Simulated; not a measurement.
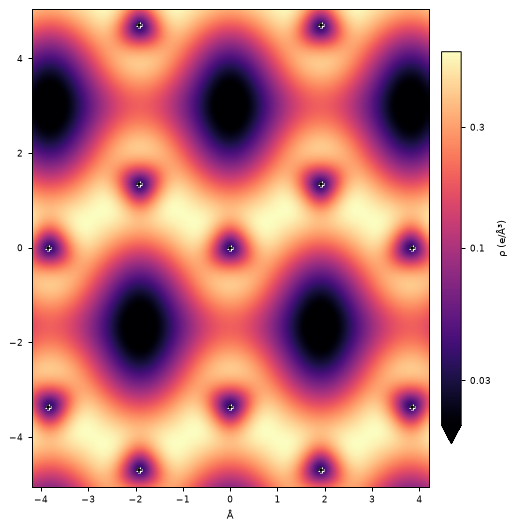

The valence electron density on a plane through atoms (crosses mark nuclei in the plane).

Theory: Kohn-Sham DFT of a periodic cell, PBE0, built-in PAW.

Candidates:
A. HfPbO3, a = 4.16 Å, b = 4.16 Å, c = 4.16 Å, α = 90.00°, β = 90.00°, γ = 90.00°. Space group Pm-3m; a structure from a database of computed crystals, not necessarily the ambient phase; computed pressure about −3 GPa in this cell.
B. NaMgF3, a = 3.95 Å, b = 3.95 Å, c = 3.95 Å, α = 90.00°, β = 90.00°, γ = 90.00°. Space group Pm-3m; a structure from a database of computed crystals, not necessarily the ambient phase; computed pressure about −2 GPa in this cell.
C. Si, a = 6.65 Å, b = 6.65 Å, c = 3.84 Å, α = 90.00°, β = 90.00°, γ = 90.00°. Space group I4/mmm; a structure from a database of computed crystals, not necessarily the ambient phase.

Q: Which candidate gave the map?

A: Candidate C: Si on the (110) plane of the conventional cell, which holds Si. Si–Si (2.34 Å): ρ is about 0.59 e/Å³ halfway.

Wall time of the runs: PBE0 single point (4 atoms), 22 s; PBE0 band structure (2 runs, 5 atoms), 53 to 54 s each. They ran on one NVIDIA H100 GPU, with 2 threads of AMD EPYC 7R13 (Zen 3). This isn't a like-for-like benchmark. The hosts were shared, and the program was a development build.
